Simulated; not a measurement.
**Geometry relaxation of Mo (part 1 of 2)**

The run: geometry relaxation of Mo (slab, 6 atoms in the cell). Method and program: DFT LDA, scalar-relativistic, plane waves, PAW, PAW set soft_1, no spin polarisation.

The structure derives from an entry of the Crystallography Open Database. The input holds or restrains some coordinates. Figures and captions count atoms from 1; the log counts them from 0 in places.

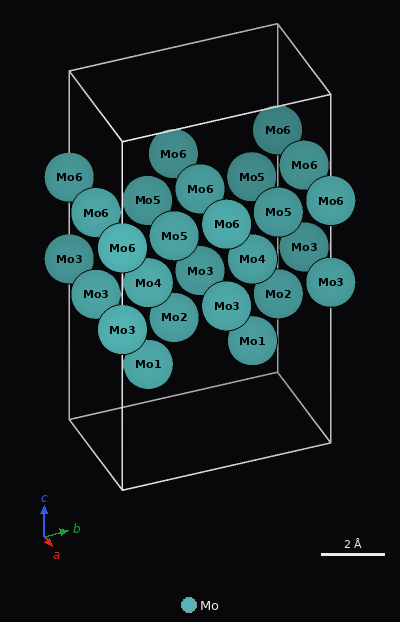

Fig. 1: The structure as given in the input (spheres-only view of the 2 × 2 repeat of the cell, with the vacuum cut short, seen slightly off an axis; atoms are numbered from 1 in the order of the input). An atom can appear more than once, as a periodic image.

**The input**
```yaml
crystal:
  lattice:
    - [4.4001385488, 0.0, 0.0]
    - [-2.2000692744, 3.8106317634, 0.0]
    - [0.0, 0.0, 18.4908726009]
  atoms:
    - { symbol: Mo, position: [0.6666666667, 0.3333333333, 0.3785651522] }
    - { symbol: Mo, position: [0.3333333333, 0.6666666667, 0.4271390913] }
    - { symbol: Mo, position: [0.0, 0.0, 0.4757130304] }
    - { symbol: Mo, position: [0.6666666667, 0.3333333333, 0.5242869696] }
    - { symbol: Mo, position: [0.3333333333, 0.6666666667, 0.5728609087] }
    - { symbol: Mo, position: [0.0, 0.0, 0.6214348478] }
basis:
  ecutwfc: 420
kpoints:
  mp_grid: { grid: [9, 9, 1] }
hamiltonian:
  xc: lda
  pseudopotentials: { kind: paw, paw: { folder: soft_1 } }
scf:
  occupations: { method: gaussian, width: 0.1 }
output:
  forces: true
  eigenvalues: true
relax:
  adjacent_minimum: "off"
  f_tol: 0.03
  max_steps: 50
  constraints: [{ sites: [0, 1, 2] }]
efield:
  axis: 3
  dipole_correction: true
  ramp_width: 0.04
```

Launch command:
```bash
dft run input.yaml --threads 2 --pin off --max-ram 6144MiB --backend cpu --events-out ev --progress --plain --runs-dir out
```

**Log**
```
Warning: [file] the record states the generating functional pbe (its physics header spells it `PBE`), which answers neither for hamiltonian.xc's functional nor for the lda family's — results may be inconsistent (PPs are generated against a specific XC)
Engine: dft, x86_64-unknown-linux-gnu
Pseudopotentials: kind: paw
Pseudopotential: Mo, paw, valence charge 14, recommended cutoff 420 eV (normal), [file]
Functional definition: SPW92
  exchange = slater_x
  correlation = pw_c
Crystal: 6 atoms, lattice volume = 310.042 Å³
Basis set: ecut = 420 eV, 6139 PW (Γ)
Bands: 51, of which v1, the nominal top of the filled ones, is band 42 counted from 1 (41 counted from 0)
Symmetry: 6 space group operations
k-points: 12 of 81 (time reversal used)
Non-local potential: Mo, projectors of the file, l = 0: 3, l = 1: 2, l = 2: 2, l = 3: 1
PAW form: soft (Blöchl's): semilocal exchange-correlation on the pseudo side does not see the compensation charge
PAW frozen core: Mo, regenerated for the run's functional, and the local potential with it (the file was generated under x = pbe(κ = 0.804, μ = 0.2195149727645171), c = pbe(β = 0.06672455060314922))
PAW one-centre angular grid: Mo, 590 points (default); XC on 64 Gauss nodes
Initial density: superposition of atomic densities (neutral atoms: chi_scale 0, normalization atom)
Initial wavefunctions: pseudopotential atomic-orbital guess
Functional: x = slater, c = lda
SCF iter   1: F=—  HF=-29055.918749 eV  |F-HF|=—  |Δ(HF+E_count)|=         —  Δρ=6.21e-2  dr2=3.99e1  ethr=3.10e-3  p=0.000 e·Å  D=1.96e-14 V/Å  ΔV_dip=-0.00 eV  dr2_dipole=9.34e-10  V_vac-E_F(+/−)=6.12/6.12 eV  ⟨swp⟩=10.2  Hψ=3065  notcnv=0
efield: sawtooth ramp at fractional position 0.9800 (placed from the atoms, in the widest stretch of the axis that holds none; the zero of the levels goes with the place), width 0.0400; the density the first Hamiltonian is built on has a dipole p = 0.000 e·Å; the dipole correction subtracts the counter field D = 1.96e-14 V/Å, which shifts the + side's vacuum level by -0.00 eV against the − side's; the planar-averaged density in the ramp window peaks in size at 5.3e-6 e/Å³
preconditioner: auto → LDOS  [metal: Δε(μ)=0.078 eV  Ē_g=4.176 eV  σ=0.100 eV  W_gap=0.42  n_scr=66 (ndim 8)  ℏωp=12.7 eV  f_vac=0.567  D(μ)=2.82/eV (n_scr^D=6)  β→1.0]
SCF iter   2: F=—  HF=-29068.985691 eV  |F-HF|=—  |Δ(HF+E_count)|=    1.31e1  Δρ=1.22e-1  dr2=2.93e2  ethr=3.10e-3  p=-0.000 e·Å  D=-8.45e-6 V/Å  ΔV_dip=0.00 eV  dr2_dipole=1.26e-7  V_vac-E_F(+/−)=1.67/1.67 eV  ⟨swp⟩=5.3  Hψ=1718  notcnv=0  defer=30  recentre
SCF iter   3: F=—  HF=-29050.209896 eV  |F-HF|=—  |Δ(HF+E_count)|=    1.88e1  Δρ=2.59e-2  dr2=7.87e0  ethr=3.10e-3  p=-0.000 e·Å  D=-1.24e-6 V/Å  ΔV_dip=0.00 eV  dr2_dipole=3.92e-10  V_vac-E_F(+/−)=5.22/5.22 eV  ⟨swp⟩=4.9  Hψ=1730  notcnv=0  defer=25
SCF iter   4: F=—  HF=-29049.229598 eV  |F-HF|=—  |Δ(HF+E_count)|=   9.80e-1  Δρ=4.85e-3  dr2=1.06e-1  ethr=3.10e-3  p=-0.000 e·Å  D=-3.19e-6 V/Å  ΔV_dip=0.00 eV  dr2_dipole=3.58e-10  V_vac-E_F(+/−)=4.24/4.24 eV  ⟨swp⟩=3.2  Hψ=1024  notcnv=0  defer=25
SCF iter   5: F=—  HF=-29049.202962 eV  |F-HF|=—  |Δ(HF+E_count)|=   2.66e-2  Δρ=1.50e-3  dr2=2.85e-2  ethr=1.27e-4  p=-0.000 e·Å  D=-3.89e-6 V/Å  ΔV_dip=0.00 eV  dr2_dipole=5.85e-9  V_vac-E_F(+/−)=4.13/4.13 eV  ⟨swp⟩=3.1  Hψ=1280  notcnv=0  defer=25
SCF iter   6: F=—  HF=-29049.199963 eV  |F-HF|=—  |Δ(HF+E_count)|=   3.00e-3  Δρ=5.92e-4  dr2=2.61e-3  ethr=3.39e-5  p=-0.000 e·Å  D=-1.51e-6 V/Å  ΔV_dip=0.00 eV  dr2_dipole=1.21e-12  V_vac-E_F(+/−)=4.10/4.10 eV  ⟨swp⟩=2.0  Hψ=801  notcnv=0  defer=25
SCF iter   7: F=—  HF=-29049.200042 eV  |F-HF|=—  |Δ(HF+E_count)|=   7.86e-5  Δρ=1.61e-4  dr2=3.07e-4  ethr=3.11e-6  p=-0.000 e·Å  D=-1.64e-8 V/Å  ΔV_dip=0.00 eV  dr2_dipole=1.60e-11  V_vac-E_F(+/−)=4.07/4.07 eV  ⟨swp⟩=2.0  Hψ=831  notcnv=0  defer=25
SCF iter   8: F=—  HF=-29049.200033 eV  |F-HF|=—  |Δ(HF+E_count)|=   8.79e-6  Δρ=8.51e-5  dr2=1.09e-4  ethr=3.65e-7  p=0.000 e·Å  D=1.70e-7 V/Å  ΔV_dip=-0.00 eV  dr2_dipole=4.94e-11  V_vac-E_F(+/−)=4.06/4.06 eV  ⟨swp⟩=2.2  Hψ=830  notcnv=0  defer=25
SCF iter   9: F=-29049.200020 eV  HF=-29049.200027 eV  |F-HF|=7.28e-6  |Δ(HF+E_count)|=   5.58e-6  Δρ=2.55e-5  dr2=1.14e-5  ethr=2.68e-8  p=0.000 e·Å  D=1.47e-7 V/Å  ΔV_dip=-0.00 eV  dr2_dipole=4.96e-12  V_vac-E_F(+/−)=4.05/4.05 eV  ⟨swp⟩=15.5  Hψ=3179  notcnv=0
SCF 1 converged in 9 iterations: F = -29049.200020 eV  dr2 = 1.14e-5
  greatest PAW one-centre occupation: 0.998 electrons in one spin orbital (limit 2), on the Mo atom at site 4 (counted from 0), in its partial waves of l = 0
relax step   1: F+E_penalty+E_count = -29049.20001987 eV  Δ(F+E_penalty+E_count) = +0.000e0 eV  max|allowed force component| = 2.140e0 eV/Å  Δτ_max = 0.0000 Å  (9 SCF iters, dr2 threshold 2.25e-5 eV, accepted)
Initial density: handed on by an earlier stage of this run
Initial wavefunctions: those handed on with the density
iter 1 solved again at ethr=1.19e-3 eV; its pass at ethr=3.10e-3 eV (dr2=9.99e-1 eV) is discarded
SCF iter   1: F=—  HF=-29049.611195 eV  |F-HF|=—  |Δ(HF+E_count)|=         —  Δρ=1.25e-2  dr2=9.36e-1  ethr=1.19e-3  p=0.000 e·Å  D=1.53e-7 V/Å  ΔV_dip=-0.00 eV  dr2_dipole=5.06e-2  V_vac-E_F(+/−)=4.08/4.08 eV  ⟨swp⟩=1.2  Hψ=2019  notcnv=0  defer=18
efield: sawtooth ramp at fractional position 0.9800 (handed on by an earlier solve), width 0.0400; the density the first Hamiltonian is built on has a dipole p = 0.000 e·Å; the dipole correction subtracts the counter field D = 1.53e-7 V/Å, which shifts the + side's vacuum level by -0.00 eV against the − side's; the planar-averaged density in the ramp window peaks in size at 5.0e-6 e/Å³
preconditioner: auto → LDOS  [metal: Δε(μ)=0.029 eV  Ē_g=3.622 eV  σ=0.100 eV  W_gap=0.16  n_scr=66 (ndim 8)  ℏωp=12.7 eV  f_vac=0.587  D(μ)=8.38/eV (n_scr^D=66)  β→1.0]
SCF iter   2: F=—  HF=-29049.549041 eV  |F-HF|=—  |Δ(HF+E_count)|=   6.22e-2  Δρ=7.09e-3  dr2=3.63e-1  ethr=1.11e-3  p=-0.004 e·Å  D=-2.43e-3 V/Å  ΔV_dip=0.05 eV  dr2_dipole=1.53e-2  V_vac-E_F(+/−)=4.11/4.06 eV  ⟨swp⟩=2.8  Hψ=934  notcnv=0  defer=18
SCF iter   3: F=—  HF=-29049.521374 eV  |F-HF|=—  |Δ(HF+E_count)|=   2.77e-2  Δρ=2.71e-3  dr2=5.82e-2  ethr=4.32e-4  p=-0.009 e·Å  D=-5.15e-3 V/Å  ΔV_dip=0.10 eV  dr2_dipole=3.04e-3  V_vac-E_F(+/−)=4.16/4.06 eV  ⟨swp⟩=3.0  Hψ=1030  notcnv=0  defer=18
SCF iter   4: F=—  HF=-29049.515855 eV  |F-HF|=—  |Δ(HF+E_count)|=   5.52e-3  Δρ=5.56e-4  dr2=2.28e-3  ethr=6.93e-5  p=-0.011 e·Å  D=-6.29e-3 V/Å  ΔV_dip=0.12 eV  dr2_dipole=1.88e-5  V_vac-E_F(+/−)=4.17/4.06 eV  ⟨swp⟩=2.2  Hψ=809  notcnv=0  defer=18
SCF iter   5: F=—  HF=-29049.515745 eV  |F-HF|=—  |Δ(HF+E_count)|=   1.09e-4  Δρ=1.18e-4  dr2=9.56e-5  ethr=2.71e-6  p=-0.013 e·Å  D=-7.58e-3 V/Å  ΔV_dip=0.14 eV  dr2_dipole=1.58e-6  V_vac-E_F(+/−)=4.19/4.05 eV  ⟨swp⟩=2.0  Hψ=848  notcnv=0  defer=18
SCF iter   6: F=-29049.515730 eV  HF=-29049.515748 eV  |F-HF|=1.79e-5  |Δ(HF+E_count)|=   2.48e-6  Δρ=5.14e-5  dr2=2.37e-5  ethr=1.14e-7  p=-0.015 e·Å  D=-8.56e-3 V/Å  ΔV_dip=0.16 eV  dr2_dipole=2.64e-6  V_vac-E_F(+/−)=4.21/4.05 eV  ⟨swp⟩=14.1  Hψ=3088  notcnv=0
SCF 2 converged in 6 iterations: F = -29049.515730 eV  dr2 = 2.37e-5
relax step   2: F+E_penalty+E_count = -29049.51572999 eV  Δ(F+E_penalty+E_count) = -3.157e-1 eV  max|allowed force component| = 7.983e-1 eV/Å  Δτ_max = 0.1962 Å  (6 SCF iters, dr2 threshold 1.00e-4 eV, accepted)
iter 1 solved again at ethr=2.22e-3 eV; its pass at ethr=3.10e-3 eV (dr2=1.87e0 eV) is discarded
SCF iter   1: F=—  HF=-29049.700745 eV  |F-HF|=—  |Δ(HF+E_count)|=         —  Δρ=1.29e-2  dr2=1.67e0  ethr=2.22e-3  p=-0.015 e·Å  D=-8.56e-3 V/Å  ΔV_dip=0.16 eV  dr2_dipole=2.45e-1  V_vac-E_F(+/−)=4.21/4.05 eV  ⟨swp⟩=1.1  Hψ=2057  notcnv=0  defer=20
efield: sawtooth ramp at fractional position 0.9800 (handed on by an earlier solve), width 0.0400; the density the first Hamiltonian is built on has a dipole p = -0.015 e·Å; the dipole correction subtracts the counter field D = -8.56e-3 V/Å, which shifts the + side's vacuum level by +0.16 eV against the − side's; the planar-averaged density in the ramp window peaks in size at 5.3e-6 e/Å³
preconditioner: auto → LDOS  [metal: Δε(μ)=0.070 eV  Ē_g=3.765 eV  σ=0.100 eV  W_gap=0.35  n_scr=66 (ndim 8)  ℏωp=12.7 eV  f_vac=0.593  D(μ)=7.07/eV (n_scr^D=52)  β→1.0]
SCF iter   2: F=—  HF=-29049.627968 eV  |F-HF|=—  |Δ(HF+E_count)|=   7.28e-2  Δρ=7.38e-3  dr2=5.04e-1  ethr=1.99e-3  p=-0.015 e·Å  D=-8.58e-3 V/Å  ΔV_dip=0.16 eV  dr2_dipole=1.18e-2  V_vac-E_F(+/−)=4.16/4.00 eV  ⟨swp⟩=2.8  Hψ=882  notcnv=0  defer=20
SCF iter   3: F=—  HF=-29049.591207 eV  |F-HF|=—  |Δ(HF+E_count)|=   3.68e-2  Δρ=2.81e-3  dr2=8.84e-2  ethr=6.00e-4  p=-0.016 e·Å  D=-9.52e-3 V/Å  ΔV_dip=0.18 eV  dr2_dipole=7.46e-3  V_vac-E_F(+/−)=4.18/4.00 eV  ⟨swp⟩=3.1  Hψ=1035  notcnv=0  defer=20
SCF iter   4: F=—  HF=-29049.584178 eV  |F-HF|=—  |Δ(HF+E_count)|=   7.03e-3  Δρ=6.46e-4  dr2=4.67e-3  ethr=1.05e-4  p=-0.017 e·Å  D=-9.69e-3 V/Å  ΔV_dip=0.18 eV  dr2_dipole=2.95e-4  V_vac-E_F(+/−)=4.17/3.99 eV  ⟨swp⟩=1.8  Hψ=796  notcnv=0  defer=20
SCF iter   5: F=—  HF=-29049.584048 eV  |F-HF|=—  |Δ(HF+E_count)|=   1.30e-4  Δρ=1.71e-4  dr2=2.79e-4  ethr=5.56e-6  p=-0.017 e·Å  D=-1.01e-2 V/Å  ΔV_dip=0.19 eV  dr2_dipole=2.53e-5  V_vac-E_F(+/−)=4.17/3.99 eV  ⟨swp⟩=2.0  Hψ=804  notcnv=0  defer=20
SCF iter   6: F=-29049.584023 eV  HF=-29049.584038 eV  |F-HF|=1.52e-5  |Δ(HF+E_count)|=   9.28e-6  Δρ=5.28e-5  dr2=2.32e-5  ethr=4.74e-8  p=-0.018 e·Å  D=-1.04e-2 V/Å  ΔV_dip=0.19 eV  dr2_dipole=4.25e-8  V_vac-E_F(+/−)=4.17/3.98 eV  ⟨swp⟩=12.4  Hψ=3492  notcnv=0
SCF 3 converged in 6 iterations: F = -29049.584023 eV  dr2 = 2.32e-5
relax step   3: F+E_penalty+E_count = -29049.58402322 eV  Δ(F+E_penalty+E_count) = -6.829e-2 eV  max|allowed force component| = 5.353e-1 eV/Å  Δτ_max = 0.1550 Å  (6 SCF iters, dr2 threshold 3.98e-5 eV, accepted)
SCF iter   1: F=—  HF=-29049.604040 eV  |F-HF|=—  |Δ(HF+E_count)|=         —  Δρ=3.72e-3  dr2=9.48e-2  ethr=1.62e-3  p=-0.018 e·Å  D=-1.04e-2 V/Å  ΔV_dip=0.19 eV  dr2_dipole=3.01e-3  V_vac-E_F(+/−)=4.17/3.98 eV  ⟨swp⟩=2.1  Hψ=944  notcnv=0  defer=18
efield: sawtooth ramp at fractional position 0.9800 (handed on by an earlier solve), width 0.0400; the density the first Hamiltonian is built on has a dipole p = -0.018 e·Å; the dipole correction subtracts the counter field D = -1.04e-2 V/Å, which shifts the + side's vacuum level by +0.19 eV against the − side's; the planar-averaged density in the ramp window peaks in size at 4.9e-6 e/Å³
preconditioner: auto → LDOS  [metal: Δε(μ)=0.046 eV  Ē_g=3.702 eV  σ=0.100 eV  W_gap=0.26  n_scr=66 (ndim 8)  ℏωp=12.7 eV  f_vac=0.590  D(μ)=7.84/eV (n_scr^D=66)  β→1.0]
SCF iter   2: F=—  HF=-29049.598574 eV  |F-HF|=—  |Δ(HF+E_count)|=   5.47e-3  Δρ=1.51e-3  dr2=1.66e-2  ethr=1.13e-4  p=-0.017 e·Å  D=-9.73e-3 V/Å  ΔV_dip=0.18 eV  dr2_dipole=1.05e-5  V_vac-E_F(+/−)=4.18/4.00 eV  ⟨swp⟩=2.1  Hψ=849  notcnv=0  defer=18
SCF iter   3: F=—  HF=-29049.597323 eV  |F-HF|=—  |Δ(HF+E_count)|=   1.25e-3  Δρ=5.71e-4  dr2=3.38e-3  ethr=1.98e-5  p=-0.016 e·Å  D=-9.57e-3 V/Å  ΔV_dip=0.18 eV  dr2_dipole=2.09e-4  V_vac-E_F(+/−)=4.18/4.00 eV  ⟨swp⟩=2.9  Hψ=1154  notcnv=0  defer=18
SCF iter   4: F=—  HF=-29049.597004 eV  |F-HF|=—  |Δ(HF+E_count)|=   3.20e-4  Δρ=1.59e-4  dr2=2.07e-4  ethr=4.03e-6  p=-0.016 e·Å  D=-9.54e-3 V/Å  ΔV_dip=0.18 eV  dr2_dipole=6.69e-6  V_vac-E_F(+/−)=4.18/4.01 eV  ⟨swp⟩=2.5  Hψ=847  notcnv=0  defer=18
SCF iter   5: F=-29049.596990 eV  HF=-29049.596999 eV  |F-HF|=8.24e-6  |Δ(HF+E_count)|=   4.98e-6  Δρ=3.31e-5  dr2=1.19e-5  ethr=4.75e-8  p=-0.016 e·Å  D=-9.40e-3 V/Å  ΔV_dip=0.17 eV  dr2_dipole=2.27e-7  V_vac-E_F(+/−)=4.18/4.01 eV  ⟨swp⟩=11.7  Hψ=3346  notcnv=0
SCF 4 converged in 5 iterations: F = -29049.596990 eV  dr2 = 1.19e-5
relax step   4: F+E_penalty+E_count = -29049.59699035 eV  Δ(F+E_penalty+E_count) = -1.297e-2 eV  max|allowed force component| = 9.285e-2 eV/Å  Δτ_max = 0.0494 Å  (5 SCF iters, dr2 threshold 3.99e-5 eV, accepted)
SCF iter   1: F=—  HF=-29049.597322 eV  |F-HF|=—  |Δ(HF+E_count)|=         —  Δρ=9.81e-4  dr2=3.59e-3  ethr=7.55e-5  p=-0.016 e·Å  D=-9.40e-3 V/Å  ΔV_dip=0.17 eV  dr2_dipole=7.71e-6  V_vac-E_F(+/−)=4.18/4.01 eV  ⟨swp⟩=2.0  Hψ=947  notcnv=0  defer=5
efield: sawtooth ramp at fractional position 0.9800 (handed on by an earlier solve), width 0.0400; the density the first Hamiltonian is built on has a dipole p = -0.016 e·Å; the dipole correction subtracts the counter field D = -9.40e-3 V/Å, which shifts the + side's vacuum level by +0.17 eV against the − side's; the planar-averaged density in the ramp window peaks in size at 4.9e-6 e/Å³
preconditioner: auto → LDOS  [metal: Δε(μ)=0.038 eV  Ē_g=3.718 eV  σ=0.100 eV  W_gap=0.21  n_scr=66 (ndim 8)  ℏωp=12.7 eV  f_vac=0.591  D(μ)=7.85/eV (n_scr^D=66)  β→1.0]
SCF iter   2: F=—  HF=-29049.597053 eV  |F-HF|=—  |Δ(HF+E_count)|=   2.70e-4  Δρ=4.79e-4  dr2=1.52e-3  ethr=4.27e-6  p=-0.016 e·Å  D=-9.56e-3 V/Å  ΔV_dip=0.18 eV  dr2_dipole=8.89e-5  V_vac-E_F(+/−)=4.19/4.01 eV  ⟨swp⟩=2.1  Hψ=927  notcnv=0  defer=5
SCF iter   3: F=—  HF=-29049.596944 eV  |F-HF|=—  |Δ(HF+E_count)|=   1.09e-4  Δρ=1.77e-4  dr2=1.99e-4  ethr=1.81e-6  p=-0.017 e·Å  D=-9.72e-3 V/Å  ΔV_dip=0.18 eV  dr2_dipole=5.53e-6  V_vac-E_F(+/−)=4.19/4.01 eV  ⟨swp⟩=2.0  Hψ=814  notcnv=0  defer=5
SCF iter   4: F=—  HF=-29049.596922 eV  |F-HF|=—  |Δ(HF+E_count)|=   2.14e-5  Δρ=2.93e-5  dr2=5.65e-6  ethr=2.37e-7  p=-0.017 e·Å  D=-9.76e-3 V/Å  ΔV_dip=0.18 eV  dr2_dipole=6.26e-7  V_vac-E_F(+/−)=4.19/4.01 eV  ⟨swp⟩=3.0  Hψ=927  notcnv=0  defer=5
SCF iter   5: F=—  HF=-29049.597056 eV  |F-HF|=—  |Δ(HF+E_count)|=   1.34e-4  Δρ=8.24e-6  dr2=7.31e-7  ethr=6.73e-9  p=-0.017 e·Å  D=-9.81e-3 V/Å  ΔV_dip=0.18 eV  dr2_dipole=4.13e-8  V_vac-E_F(+/−)=4.20/4.01 eV  ⟨swp⟩=2.8  Hψ=1065  notcnv=0  defer=5
SCF iter   6: F=—  HF=-29049.597056 eV  |F-HF|=—  |Δ(HF+E_count)|=   5.35e-8  Δρ=3.75e-6  dr2=1.34e-7  ethr=1.19e-10  p=-0.017 e·Å  D=-9.86e-3 V/Å  ΔV_dip=0.18 eV  dr2_dipole=3.04e-9  V_vac-E_F(+/−)=4.20/4.01 eV  ⟨swp⟩=11.6  Hψ=2866  notcnv=0
SCF iter   7: F=-29049.597056 eV  HF=-29049.597056 eV  |F-HF|=2.68e-8  |Δ(HF+E_count)|=   1.31e-8  Δρ=1.90e-6  dr2=3.63e-8  ethr=1.19e-10  p=-0.017 e·Å  D=-9.89e-3 V/Å  ΔV_dip=0.18 eV  dr2_dipole=1.15e-10  V_vac-E_F(+/−)=4.20/4.02 eV  ⟨swp⟩=5.0  Hψ=2245  notcnv=0
SCF 5 converged in 7 iterations: F = -29049.597056 eV  dr2 = 3.63e-8
relax step   5: F+E_penalty+E_count = -29049.59705641 eV  Δ(F+E_penalty+E_count) = -6.606e-5 eV  max|allowed force component| = 9.954e-2 eV/Å  Δτ_max = 0.0145 Å  (7 SCF iters, accepted)
```
